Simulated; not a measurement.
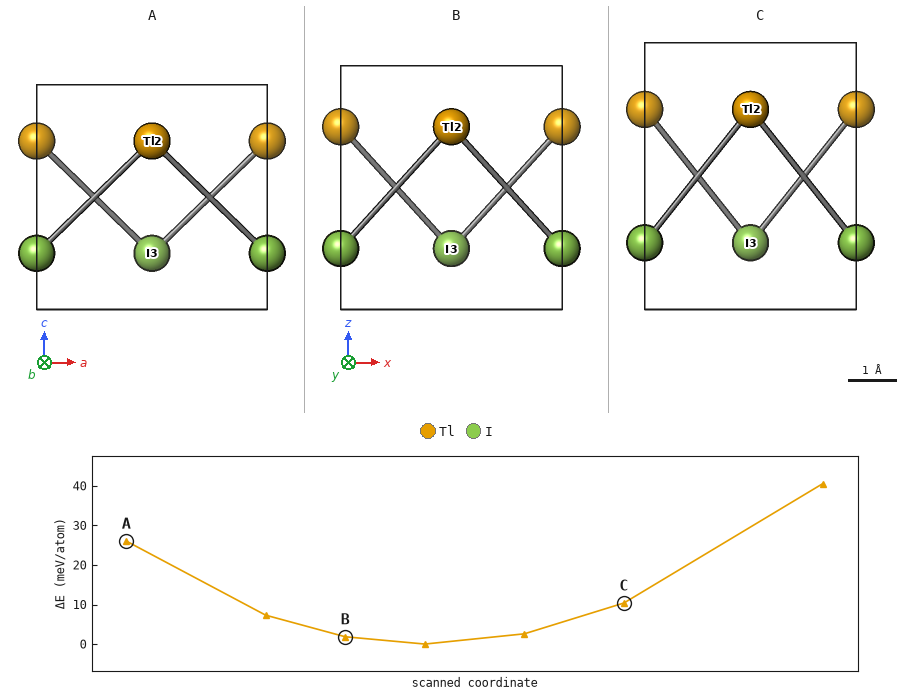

Frames of a one-coordinate scan of a crystal of TlI (Cmcm). x, y and z are the Cartesian axes of the input. A ball-and-stick model of the conventional cell (2 times the calculation's cell), repeated 1 × 1 × 1 with one cell outlined, seen along the b axis. Lengths and directions refer to the drawn axes.

Computed with DFT PBE+D3(BJ), scalar-relativistic, plane waves, PAW. (plane-wave cutoff 420 eV; k-point mesh 8 × 8 × 6; occupations gaussian; smearing width 0.05 eV; no spin polarisation). Energies (free energies at the smearing named) are counted from the cell as listed in its source, which wasn't relaxed.

### What is being scanned?

The ratio of the cell's length along z to its lengths across, counted as 1 for the reference, is changed at fixed volume (a c/a path), with the atoms kept at their fractional coordinates. In the frames the relative ratio is 0.85 (A), 0.96 (B), 1.10 (C). The lowest computed point lies at the relative ratio 1.00 (0.0 meV/atom). At the ends of the scan the energy is 26.0 meV/atom (0.85) and 40.6 meV/atom (1.20). The distortion keeps the space group Cmcm. At the relative ratio 1.20 the cell of the drawing goes a 4.582 → 4.312 Å, b 12.920 → 12.158 Å, c 5.251 → 5.930 Å.

Time and hardware: 7 of the runs behind this (PBE+D3(BJ) single point; inputs of 4 atoms) needed 11 to 13 s of wall time each (median 11 s), on one thread (processor not recorded). Launch command: `dft run input.yaml --threads 1 --pin off --max-ram 1228MiB --backend cpu --events-out ev --progress --plain --runs-dir out`. The program was a development build.
